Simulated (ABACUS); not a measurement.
AlN: geometry relaxation (part 1 of 2)

- system: AlN (F-43m, 2 atoms in the cell)
- method: Kohn-Sham DFT of a periodic cell, LDA, PseudoDojo NC SR 0.4.1 LDA standard, no spin polarisation (ABACUS 3.10.1)

The structure derives from a Materials Project entry.

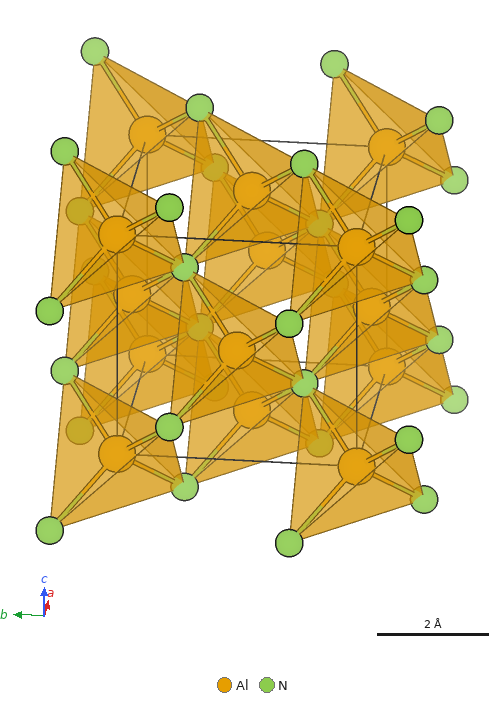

Figure 1. The structure as given in the input (polyhedral view of the cell 4 times as large as that of the calculation, set on its symmetry axes, seen at an oblique angle; polyhedra are completed across the faces of the cell).

Results in brief

```csv
quantity,value
outcome,converged
space group (tolerance 0.01 Å),F-43m (216)
electrons treated,8
free energy,−349.4534 eV
Fermi energy,9.215 eV
gap on the k-point mesh,3.26 eV
pressure,−0.03 GPa
final volume,20.36 Å³
largest force (length of the vector) at the end,under 0.001 eV/Å
final cell,"a = 3.065 Å, b = 3.065 Å, c = 3.065 Å, α = 60.00°, β = 60.00°, γ = 60.00°"
hardware,"4 threads of AMD EPYC (Zen 3), 16 GiB of memory available, shared host"
```

Input
```
INPUT_PARAMETERS
suffix              AlN
calculation         cell-relax
basis_type          pw
pseudo_dir          ./
latname             fcc
symmetry            1
dft_functional      pz
ecutwfc             84
pseudo_rcut         10
nspin               1
nbands              8
ks_solver           dav
smearing_method     fd
smearing_sigma      0.00367493
scf_thr             1e-08
scf_nmax            100
mixing_type         broyden
mixing_beta         0.7
cal_force           1
cal_stress          1
relax_nmax          60
force_thr_ev        0.01
relax_method        cg
out_stru            1
stress_thr          0.5
kpar                4
```

File STRU
```
ATOMIC_SPECIES
Al 26.9815 Al.upf
N 14.0070 N.upf

LATTICE_CONSTANT
8.2542993712

ATOMIC_POSITIONS
Direct

Al
0.0
1
0.0000000000 0.0000000000 0.0000000000 1 1 1

N
0.0
1
0.7500000000 0.7500000000 0.7500000000 1 1 1
```

File KPT
```
K_POINTS
0
Gamma
8 8 8 0 0 0
```

Launched with:
```bash
OMP_NUM_THREADS=1 mpirun -np 4 abacus > log
```

What the program printed
```
ABACUS v3.10.1

               Atomic-orbital Based Ab-initio Computation at UStc

 ------------------------------------------------------------------------------------

 READING GENERAL INFORMATION
                           global_out_dir = OUT.AlN/
                           global_in_card = INPUT
                               pseudo_dir = ./
                              orbital_dir =
                                    DSIZE = 4
                                    GSIZE = 1

 READING UNITCELL INFORMATION
                                    ntype = 2
                  lattice constant (Bohr) = 8.2543
              lattice constant (Angstrom) = 4.36799

 READING ATOM TYPE 1
                               atom label = Al
                      L=0, number of zeta = 1
                      L=1, number of zeta = 1
                      L=2, number of zeta = 1
             number of atom for this type = 1

 READING ATOM TYPE 2
                               atom label = N
                      L=0, number of zeta = 1
                      L=1, number of zeta = 1
                      L=2, number of zeta = 1
             number of atom for this type = 1

                        TOTAL ATOM NUMBER = 2
DIRECT COORDINATES
    atom                   x                   y                   z     mag                  vx                  vy                  vz
taud_Al1            0.0000000000        0.0000000000        0.0000000000  0.0000        0.0000000000        0.0000000000        0.0000000000
taud_N1            0.7500000000        0.7500000000        0.7500000000  0.0000        0.0000000000        0.0000000000        0.0000000000

                          Volume (Bohr^3) = 140.598
                             Volume (A^3) = 20.8345

 Lattice vectors: (Cartesian coordinate: in unit of a_0)
                 -0.5                  +0                +0.5
                   +0                +0.5                +0.5
                 -0.5                +0.5                  +0
 Reciprocal vectors: (Cartesian coordinate: in unit of 2 pi/a_0)
                   -1                  -1                  +1
                   +1                  +1                  +1
                   -1                  +1                  -1
 The esolver type has been set to : ksdft_pw

                PAO radial cut off (Bohr) = 10

 Read in pseudopotential file is Al.upf
                     pseudopotential type = NC
          exchange-correlation functional = SLAPWNOGXNOGC
                 nonlocal core correction = 1
                        valence electrons = 3
                                     lmax = 2
                           number of zeta = 2
                     number of projectors = 6
                           L of projector = 0
                           L of projector = 0
                           L of projector = 1
                           L of projector = 1
                           L of projector = 2
                           L of projector = 2
 XC functional updated to : pz
          exchange-correlation functional = PZ
                PAO radial cut off (Bohr) = 10

 Read in pseudopotential file is N.upf
                     pseudopotential type = NC
          exchange-correlation functional = SLAPWNOGXNOGC
                 nonlocal core correction = 1
                        valence electrons = 5
                                     lmax = 1
                           number of zeta = 2
                     number of projectors = 4
                           L of projector = 0
                           L of projector = 0
                           L of projector = 1
                           L of projector = 1
 XC functional updated to : pz
          exchange-correlation functional = PZ
     initial pseudo atomic orbital number = 8

 SETUP THE ELECTRONS NUMBER
            electron number of element Al = 3
      total electron number of element Al = 3
             electron number of element N = 5
       total electron number of element N = 5
            AUTOSET number of electrons:  = 8
                           occupied bands = 4
                                   NBANDS = 8
                                   NLOCAL = 18

 SETUP THE PLANE WAVE BASIS
 energy cutoff for charge/potential (unit:Ry) = 336
            fft grid for charge/potential = [ 36, 36, 36 ]
                        fft grid division = [ 1, 1, 1 ]
        big fft grid for charge/potential = [ 36, 36, 36 ]
                                     nbxx = 46656
                                     nrxx = 46656

 SETUP PLANE WAVES FOR CHARGE/POTENTIAL
                    number of plane waves = 14553
                         number of sticks = 793

 PARALLEL PW FOR CHARGE/POTENTIAL
     PROC   COLUMNS(POT)             PW
        1            793          14553
 --------------- sum -------------------
        1            793          14553
                            number of |g| = 195
                                  max |g| = 579
                                  min |g| = 0

----------- Double Check Mixing Parameters Begin ------------
mixing_type: broyden
mixing_beta: 0.7
mixing_gg0: 1
mixing_gg0_min: 0.1
mixing_ndim: 8
----------- Double Check Mixing Parameters End ------------

 LATTICE VECTORS: (CARTESIAN COORDINATE: IN UNIT OF A0)
                 -0.5                  +0                +0.5
                   +0                +0.5                +0.5
                 -0.5                +0.5                  +0
                       right hand lattice = 1
                                   NORM_A = 0.707107
                                   NORM_B = 0.707107
                                   NORM_C = 0.707107
                           ALPHA (DEGREE) = 60
                           BETA  (DEGREE) = 60
                           GAMMA (DEGREE) = 60

 The lattice vectors have been changed (STRU_SIMPLE.cif)

(for optimal symmetric configuration:)
                             BRAVAIS TYPE = 3
                     BRAVAIS LATTICE NAME = 03. Cubic F (face-centered)
                                    ibrav = 3
                                    IBRAV = 3
                                  BRAVAIS = FACE CENTERED CUBIC
                       LATTICE CONSTANT A = 1
Original cell was already a primitive cell.
                        ROTATION MATRICES = 48
              PURE POINT GROUP OPERATIONS = 24
                   SPACE GROUP OPERATIONS = 24
                                       C2 = 3
                                       C3 = 8
                                       C4 = 0
                                       C6 = 0
                                       S1 = 6
                                       S3 = 0
                                       S4 = 6
                                       S6 = 0
                              POINT GROUP = T_d
                                       C2 = 3
                                       C3 = 8
                                       C4 = 0
                                       C6 = 0
                                       S1 = 6
                                       S3 = 0
                                       S4 = 6
                                       S6 = 0
               POINT GROUP IN SPACE GROUP = T_d

 SETUP K-POINTS
                                    nspin = 1
                   Input type of k points = Monkhorst-Pack(Gamma)
                                   nkstot = 512
                       right hand lattice = 1
(for reciprocal lattice: )
                             BRAVAIS TYPE = 2
                     BRAVAIS LATTICE NAME = 02. Cubic I (body-centered)
                                    ibrav = 2
                       right hand lattice = 1
(for k-lattice: )
                             BRAVAIS TYPE = 2
                     BRAVAIS LATTICE NAME = 02. Cubic I (body-centered)
                                    ibrav = 2
                       right hand lattice = 1
                        ROTATION MATRICES = 48
                               nkstot_ibz = 29
K-POINTS REDUCTION ACCORDING TO SYMMETRY
     IBZ    DIRECT_X    DIRECT_Y    DIRECT_Z  WEIGHT  ibz2bz
       1  0.00000000  0.00000000  0.00000000  0.0020       0
       2  0.12500000  0.12500000  0.12500000  0.0156       1
       3  0.25000000  0.25000000  0.25000000  0.0156       2
       4  0.37500000  0.37500000  0.37500000  0.0156       3
       5  0.50000000  0.50000000  0.50000000  0.0078       4
       6  0.12500000  0.12500000  0.00000000  0.0117       9
       7  0.25000000  0.25000000  0.12500000  0.0469      10
       8  0.37500000  0.37500000  0.25000000  0.0469      11
       9  0.50000000  0.50000000  0.37500000  0.0469      12
      10  0.50000000  0.37500000  0.37500000  0.0469      13
      11  0.37500000  0.25000000  0.25000000  0.0469      14
      12  0.12500000  0.12500000  0.25000000  0.0234      15
      13  0.25000000  0.25000000  0.00000000  0.0117      18
      14  0.37500000  0.37500000  0.12500000  0.0469      19
      15  0.50000000  0.50000000  0.25000000  0.0469      20
      16 -0.37500000  0.37500000  0.37500000  0.0469      21
      17  0.50000000  0.25000000  0.25000000  0.0234      22
      18  0.37500000  0.37500000  0.00000000  0.0117      27
      19  0.50000000  0.50000000  0.12500000  0.0469      28
      20 -0.25000000  0.37500000  0.37500000  0.0234      29
      21  0.50000000  0.50000000  0.00000000  0.0059      36
      22  0.37500000  0.25000000  0.12500000  0.0469      83
      23  0.50000000  0.37500000  0.25000000  0.0938      84
      24  0.50000000  0.37500000 -0.37500000  0.0469      85
      25  0.50000000  0.37500000  0.12500000  0.0469      92
      26  0.50000000  0.37500000 -0.25000000  0.0938      93
      27 -0.37500000  0.37500000  0.25000000  0.0469      94
      28 -0.12500000  0.50000000  0.37500000  0.0234     101
      29  0.50000000  0.25000000 -0.25000000  0.0117     166

                               nkstot now = 29
[... K-POINTS DIRECT COORDINATES: 29 rows ...]

           k-point number in this process = 8
       minimum distributed K point number = 7
[... stars of the k points ...]

[... K-POINTS CARTESIAN COORDINATES: 8 rows ...]

[... K-POINTS DIRECT COORDINATES: 8 rows ...]

 SETUP PLANE WAVES FOR WAVE FUNCTIONS
     energy cutoff for wavefunc (unit:Ry) = 84
              fft grid for wave functions = [ 36, 36, 36 ]
                    number of plane waves = 2229
                         number of sticks = 223

 PARALLEL PW FOR WAVE FUNCTIONS
     PROC   COLUMNS(POT)             PW
        1            223           2229
 --------------- sum -------------------
        1            223           2229

 SETUP NONLOCAL PSEUDOPOTENTIALS IN PLANE WAVE BASIS
 Al non-local projectors:
 projector 1 L=0
 projector 2 L=0
 projector 3 L=1
 projector 4 L=1
 projector 5 L=2
 projector 6 L=2
 N non-local projectors:
 projector 1 L=0
 projector 2 L=0
 projector 3 L=1
 projector 4 L=1
      TOTAL NUMBER OF NONLOCAL PROJECTORS = 26

 Init Non-Local PseudoPotential table :
 Init Non-Local-Pseudopotential done.

                                     npwx = 1850

 Make real space PAO into reciprocal space.
       max mesh points in Pseudopotential = 1001
     dq(describe PAO in reciprocal space) = 0.01
                                    max q = 1841

 number of pseudo atomic orbitals for Al is 2
WARNING: norm of atomic wavefunction # 1 of atomic type Al is 0.99999, renormalized
WARNING: norm of atomic wavefunction # 2 of atomic type Al is 0.998923, renormalized

 number of pseudo atomic orbitals for N is 2
WARNING: norm of atomic wavefunction # 2 of atomic type N is 0.999999, renormalized

 -------------------------------------------
 STEP OF RELAXATION : 1
 -------------------------------------------
                                 init_chg = atomic

 PW ALGORITHM --------------- ION=   1  ELEC=   1--------------------------------

 Density error is 0.58912907744
                          Error Threshold = 0.01
----------------------------------------------------------
     Energy           Rydberg                 eV
----------------------------------------------------------
 E_KohnSham     -25.4621676009       -346.4305628035
 E_Harris       -23.0968047055       -314.2481495883
 E_Fermi        0.3975384599         5.4087882286
----------------------------------------------------------

 PW ALGORITHM --------------- ION=   1  ELEC=   2--------------------------------

 Density error is 0.263824573023
                          Error Threshold = 0.007364113468
----------------------------------------------------------
     Energy           Rydberg                 eV
----------------------------------------------------------
 E_KohnSham     -25.6324736269       -348.7476951608
 E_Harris       -27.4663330599       -373.6986327810
 E_Fermi        0.6659389688         9.0605644956
----------------------------------------------------------

 PW ALGORITHM --------------- ION=   1  ELEC=   3--------------------------------

 Density error is 0.00234493833297
                          Error Threshold = 0.00329780716278
----------------------------------------------------------
     Energy           Rydberg                 eV
----------------------------------------------------------
 E_KohnSham     -25.6831290937       -349.4368981436
 E_Harris       -25.6196069900       -348.5726355845
 E_Fermi        0.6481646360         8.8187322910
----------------------------------------------------------

 PW ALGORITHM --------------- ION=   1  ELEC=   4--------------------------------

 Density error is 0.000156594008104
                          Error Threshold = 2.93117291622e-05
----------------------------------------------------------
     Energy           Rydberg                 eV
----------------------------------------------------------
 E_KohnSham     -25.6838362507       -349.4465195088
 E_Harris       -25.6688548996       -349.2426877700
 E_Fermi        0.6520798794         8.8720019106
----------------------------------------------------------

 PW ALGORITHM --------------- ION=   1  ELEC=   5--------------------------------

 Density error is 2.956602315e-05
                          Error Threshold = 1.9574251013e-06
```
